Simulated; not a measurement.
**Al₃Cu₂: geometry relaxation (part 2 of 2)**

Al₃Cu₂ (5 atoms in the cell); DFT PBEsol, scalar-relativistic, plane waves, PAW, no spin polarisation; cutoff 420 eV, 12×12×8 k-mesh, Gaussian smearing of 0.1 eV. The structure derives from a Materials Project entry. It belongs to a series of runs on one base structure; here: biaxial strain in the a-b plane, c and atoms relaxed: +1.0 %.

Geometry of the input (Å; fractional positions):
```
4.1396  0.0000  0.0000
-2.0698  3.5850  0.0000
0.0000  0.0000  4.9522
Al 0.0000  0.0000  0.0000
Al 0.3333  0.6667  0.3515
Al 0.6667  0.3333  0.6485
Cu 0.3333  0.6667  0.8423
Cu 0.6667  0.3333  0.1577
```

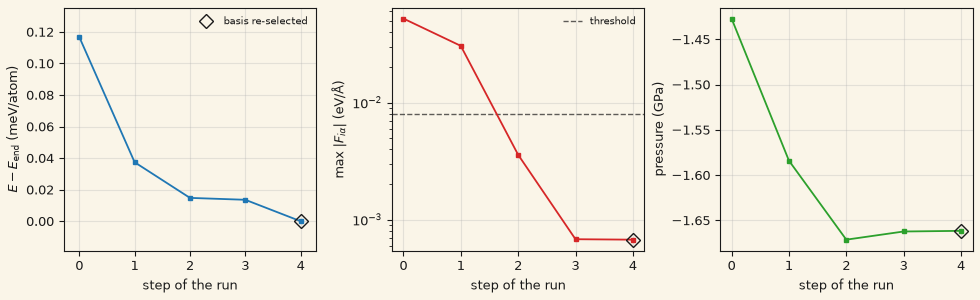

Fig. 1: Progress of the relaxation, step by step (the first geometry is step 0 here and step 1 in the log). The largest moves relative to the cell, 0.006 Å, are those of Cu4 and Cu5. Largest moves by element: Cu 0.006 Å, Al 0.002 Å. The volume changes by +0.2 %, with a = b stay at 4.140 Å, c 4.952 → 4.962 Å (+0.2 %). Distances before and after: Al2–Cu4 2.430 → 2.440 Å. The space group stays P-3m1 (No. 164). Over 3 geometry steps the energy falls by 0.1 meV per atom. The largest force component goes from 0.052 to 0.00068 eV/Å. Pressure: −1.43 GPa at the start and −1.66 GPa at the end. A last SCF at the same geometry on a re-selected plane-wave basis shifts the energy by next to nothing (0.0 meV per atom). (Atoms are counted from 1 in the order of the input.)

```
basis re-selected at this cell: Δ(F+E_penalty+E_count) = -6.740e-5 eV, ΔP = +0.001 GPa vs the last step (what re-selecting the basis moved, of the pressure what is left beyond the Pulay correction that the steps carried, after the strain that the cell walked since its last selection, with what the two solves' SCF thresholds leave and, on support functions, any second-order correction that the steps lacked; it is no measure of the basis error at this ecutwfc). This SCF's stress stands 9.66e-3 GPa from its target on what of the cell is left free (relax.cell.stress_tol is 1.50e-2 GPa) and its largest allowed force component is 6.75e-4 eV/Å (relax.f_tol is 8.00e-3 eV/Å): within both
SCF converged after 9 iterations
Free energy (F): -14752.030007 eV
Harris-Foulkes:  -14752.030007 eV  (|F-HF|=0.00e0)
Internal energy: -14752.022535 eV  (E = F + TS)
E sigma→0 (E₀):  -14752.026271 eV
Entropy (-TS):   -0.007472 eV (-1.494 meV/atom)
Fermi energy:    11.057781 eV
--- Per-component energies (eV) ---
  E_band       = -940.062235
  E_kinetic    = 670.857111
  E_local      = -11677.450314  (includes V_loc(G=0)·N_el)
  E_nonlocal   = 803.468361
  E_hartree    = 5239.706845
  E_xc         = -298.692301
  E_vxc        = -321.562277  (∫ρ·V_xc dr)
  E_paw        = -4608.634113  (= ΣΔE_a)
  E_vpaw       = -894.789298  (= ΣTr[D̂ρ^β])
  E_aug_tail   = 0.000492  (compensation charges beyond the density's cutoff)
  E_ewald      = -4881.748437
  E_core_change = 0.469821  (= ΣΔE_core)
  E_smearing   = -0.007472  (= −TS)
  E_closure    = -0.000000  (closes the sum)
  Σ components = -14752.030007   (vs F -14752.030007, Δ=0.00e0)
--- Forces (eV/Å), atoms counted from 1 ---
  atom   1  Al    -0.00000000     0.00000000     0.00000000
  atom   2  Al     0.00000000     0.00000000     0.00037918
  atom   3  Al     0.00000000    -0.00000000    -0.00037918
  atom   4  Cu     0.00000000     0.00000000     0.00067520
  atom   5  Cu     0.00000000    -0.00000000    -0.00067520
  max |Σ_I F_I| component: 3.47e-18 eV/Å
--- Stress (GPa, compression-positive) ---
       -2.487456      -0.000000      -0.000000
       -0.000000      -2.487456      -0.000000
        0.000000      -0.000000      -0.009665
  P = ⅓ Tr σ = -1.6615 GPa (-16.615 kbar)
--- Band table (eV; the first three rows and the last of 131) ---
  k-point 0: bands = ["-102.9041", "-102.9028", "-60.4275", "-60.4220", "-60.4079", "-60.4079", "-60.4011", "-60.4011", "-0.1391", "4.7254", "5.2317", "5.7627", "5.7627", "6.1163", "6.1163", "6.6290", "6.6290", "6.9900", "6.9900", "7.4795", "7.4913", "10.7558", "10.7558", "12.2896", "12.2896", "13.3120", "13.7049", "16.2445", "16.3391"]
  k-point 1: bands = ["-102.9041", "-102.9028", "-60.4275", "-60.4220", "-60.4079", "-60.4079", "-60.4011", "-60.4011", "-0.0493", "4.1612", "5.4402", "5.7493", "5.7493", "6.1080", "6.1080", "6.6499", "6.6499", "6.9508", "6.9904", "6.9904", "8.5543", "10.8588", "10.8588", "12.3414", "12.3414", "13.3346", "13.7589", "15.4898", "15.4898"]
  k-point 2: bands = ["-102.9041", "-102.9027", "-60.4275", "-60.4220", "-60.4079", "-60.4079", "-60.4011", "-60.4011", "0.2137", "3.2489", "5.5996", "5.7195", "5.7195", "6.0866", "6.0866", "6.7055", "6.7055", "6.7563", "6.9850", "6.9850", "10.0225", "11.1612", "11.1612", "12.4805", "12.4805", "13.4024", "13.9082", "14.4297", "14.4297"]
  k-point 130: bands = ["-102.9034", "-102.9034", "-60.4255", "-60.4255", "-60.4089", "-60.4038", "-60.4038", "-60.4002", "4.2772", "4.3960", "4.3960", "4.7981", "4.7981", "5.6408", "6.3002", "6.3002", "6.3398", "6.7179", "6.9488", "6.9488", "7.2523", "7.3179", "7.3179", "8.6692", "15.7409", "16.1067", "16.1067", "17.1197", "17.1197"]
--- Relaxed structure (4 steps of the walk, 4 accepted, 1 SCFs on fresh bases) ---
  F+E_penalty+E_count = -14752.03000658 eV   max|allowed force component| = 6.752e-4 eV/Å   (the final SCF, on the basis selected at the relaxed cell)
  cell:  # Å, volume = 73.6349 Å³
    - [4.139571449795624, -5.526120809400255e-101, 0.0]
    - [-2.069785724897812, 3.5849740363037896, 1.758227729154206e-33]
    - [0.0, 2.4287790563912108e-33, 4.9618376969028235]
  atoms:
    - { symbol: Al, position: [8.477347541878568e-37, 1.4102099632579006e-35, 1.0295115178936058e-84] }
    - { symbol: Al, position: [0.3333333333333333, 0.6666666666666666, 0.3518138341366667] }
    - { symbol: Al, position: [0.6666666666666666, 0.3333333333333333, 0.6481861658633332] }
    - { symbol: Cu, position: [0.3333333333333333, 0.6666666666666666, 0.8435768471871077] }
    - { symbol: Cu, position: [0.6666666666666666, 0.3333333333333333, 0.1564231528128922] }
```

Trajectory as extended XYZ (Å, eV, eV/Å), 5 frames, from step=1 to step=5
```
5
Lattice="4.1396 0.0000 0.0000 -2.0698 3.5850 0.0000 0.0000 0.0000 4.9522" Properties=species:S:1:pos:R:3:forces:R:3 step=1 energy=-14752.02942 pressure_GPa=-1.43
Al    0.0000    0.0000    0.0000    0.0000   0.0000   0.0000
Al    0.0000    2.3900    1.7407    0.0000   0.0000  -0.0129
Al    2.0698    1.1950    3.2115    0.0000   0.0000   0.0129
Cu    0.0000    2.3900    4.1712    0.0000   0.0000   0.0521
Cu    2.0698    1.1950    0.7810    0.0000   0.0000  -0.0521
5
Lattice="4.1396 0.0000 0.0000 -2.0698 3.5850 0.0000 0.0000 0.0000 4.9587" Properties=species:S:1:pos:R:3:forces:R:3 step=2 energy=-14752.02982 pressure_GPa=-1.58
Al    0.0000    0.0000    0.0000    0.0000   0.0000   0.0000
Al    0.0000    2.3900    1.7441    0.0000   0.0000  -0.0125
Al    2.0698    1.1950    3.2146    0.0000   0.0000   0.0125
Cu    0.0000    2.3900    4.1793    0.0000   0.0000   0.0305
Cu    2.0698    1.1950    0.7793    0.0000   0.0000  -0.0305
5
Lattice="4.1396 0.0000 0.0000 -2.0698 3.5850 0.0000 0.0000 0.0000 4.9623" Properties=species:S:1:pos:R:3:forces:R:3 step=3 energy=-14752.02993 pressure_GPa=-1.67
Al    0.0000    0.0000    0.0000    0.0000   0.0000   0.0000
Al    0.0000    2.3900    1.7456    0.0000   0.0000   0.0003
Al    2.0698    1.1950    3.2167    0.0000   0.0000  -0.0003
Cu    0.0000    2.3900    4.1855    0.0000   0.0000   0.0036
Cu    2.0698    1.1950    0.7768    0.0000   0.0000  -0.0036
5
Lattice="4.1396 0.0000 0.0000 -2.0698 3.5850 0.0000 0.0000 0.0000 4.9618" Properties=species:S:1:pos:R:3:forces:R:3 step=4 energy=-14752.02994 pressure_GPa=-1.66
Al    0.0000    0.0000    0.0000    0.0000   0.0000   0.0000
Al    0.0000    2.3900    1.7456    0.0000   0.0000   0.0004
Al    2.0698    1.1950    3.2162    0.0000   0.0000  -0.0004
Cu    0.0000    2.3900    4.1857    0.0000   0.0000   0.0007
Cu    2.0698    1.1950    0.7761    0.0000   0.0000  -0.0007
5
Lattice="4.1396 0.0000 0.0000 -2.0698 3.5850 0.0000 0.0000 0.0000 4.9618" Properties=species:S:1:pos:R:3:forces:R:3 step=5 energy=-14752.03001 pressure_GPa=-1.66
Al    0.0000    0.0000    0.0000    0.0000   0.0000   0.0000
Al    0.0000    2.3900    1.7456    0.0000   0.0000   0.0004
Al    2.0698    1.1950    3.2162    0.0000   0.0000  -0.0004
Cu    0.0000    2.3900    4.1857    0.0000   0.0000   0.0007
Cu    2.0698    1.1950    0.7761    0.0000   0.0000  -0.0007
```

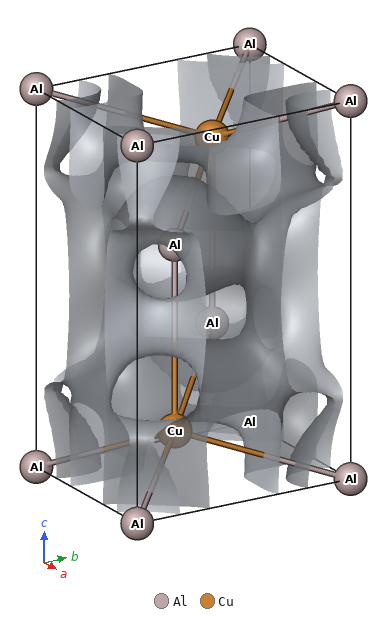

Fig. 2: Isosurface of the ELF at 0.45 (grey), seen slightly off an axis. Core shells and regions of very low density are left out. Sticks mark near contacts. The outline is the cell set on symmetry axes. The ELF exceeds this value in one network that runs through the whole crystal, counted in one cell of 5 atoms. Profiles from the grid: Al–Cu (2.44 Å): the ELF peaks at about 0.70 between the atoms. Al–Cu (2.51 Å): the ELF is about 0.45 at the midpoint (nearly free electrons, as in a simple metal). The plotted fields are those of the smooth pseudo-waves, so they aren't physical inside the PAW spheres.

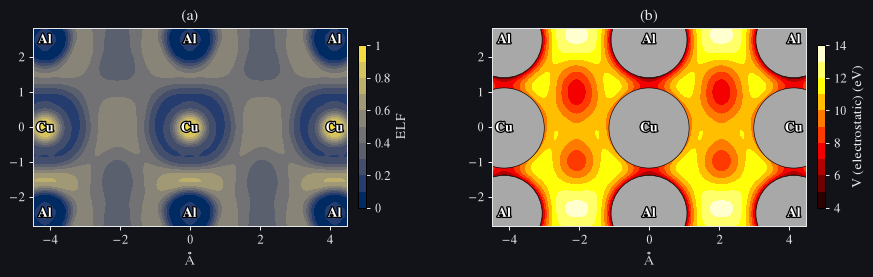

Fig. 3: (a) electron localisation function; (b) electrostatic potential (local pseudopotential plus Hartree) felt by an electron on the (010) plane of the conventional cell. Grey discs, where drawn, cover atomic cores. The section cuts through Al and Cu sites. Al–Cu (2.44 Å): the ELF peaks at about 0.70 between the atoms. The strong features right at Cu lie inside the PAW spheres (semicore, d or f shells) and say nothing about bonding. Outside the cores the potential energy rises away from the atoms and is highest about 1.6 Å from the nearest atoms; outside the discs it spans about 8 eV, and its zero is arbitrary.

Key numbers

| quantity | value |
| --- | --- |
| outcome | converged |
| space group (tolerance 0.01 Å) | P-3m1 (164) |
| electrons treated | 47 |
| free energy | −14752.0300 eV |
| Fermi energy | 11.058 eV |
| gap on the k-point mesh | none (metallic) |
| pressure | −1.66 GPa |
| final volume | 73.63 Å³ |
| largest force (length of the vector) at the end | 0.001 eV/Å |
| final cell | a = 4.140 Å, b = 4.140 Å, c = 4.962 Å, α = 90.00°, β = 90.00°, γ = 120.00° |
| wall time | 2.4 min |
| peak memory | 0.49 GiB |

Hardware used: one thread of Arm Neoverse N1. The host was shared, and the program was a development build.
